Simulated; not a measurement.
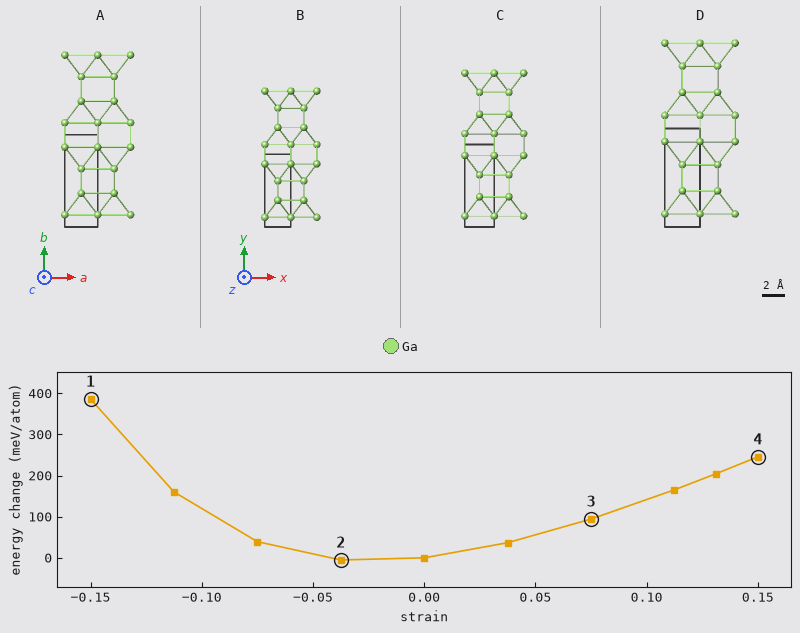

Energy scan for a crystal of Ga (Cmcm), in which the cell is strained equally along x and y, with the atoms kept at their fractional coordinates. x, y and z are the Cartesian axes of the input. The frames are shuffled; the numbered points of the plot belong to them. Style: ball-and-stick. Shown: the conventional cell (2 times the calculation's cell), repeated 1 × 1 × 1 with one cell outlined, repeated 2 × 2 × 2 with one cell outlined, along the c axis. Lengths and directions refer to the drawn axes.

Method: DFT PBEsol, scalar-relativistic, plane waves, PAW. Set-up: plane-wave cutoff 420 eV; k-point mesh 18 × 18 × 16; occupations gaussian; smearing width 0.15 eV; no spin polarisation. Energies (free energies at the smearing named) are counted from the cell as listed in its source, which wasn't relaxed.

Question: Match the frames to the points.

Answer: Point 1 is frame B (the strain −0.15, 386 meV/atom); 2 is frame C (the strain −0.0375, −5 meV/atom); 3 is frame A (the strain 0.075, 94 meV/atom); 4 is frame D (the strain 0.15, 246 meV/atom). Of the computed points the lowest is at the strain −0.0375, −5 meV/atom. The end points stand at 386 meV/atom (−0.15) and 246 meV/atom (0.15). The unrelaxed reference is under a pressure of −1.9 GPa, which tilts the curve. The distortion keeps the space group Cmcm. At the strain −0.15 the cell of the drawing goes a 2.900 → 2.465 Å, b 8.130 → 6.911 Å.

Time and hardware: 10 of the runs behind this (PBEsol single point; inputs of 2 atoms) took 18 to 31 s of wall time each (median 25 s), on one thread of Arm Neoverse V1 or Arm Neoverse V2. Launch command: `dft run input.yaml --threads 1 --pin off --max-ram 2560MiB --backend cpu --events-out ev --progress --plain --runs-dir out`. The hosts were shared, and the program was a development build.
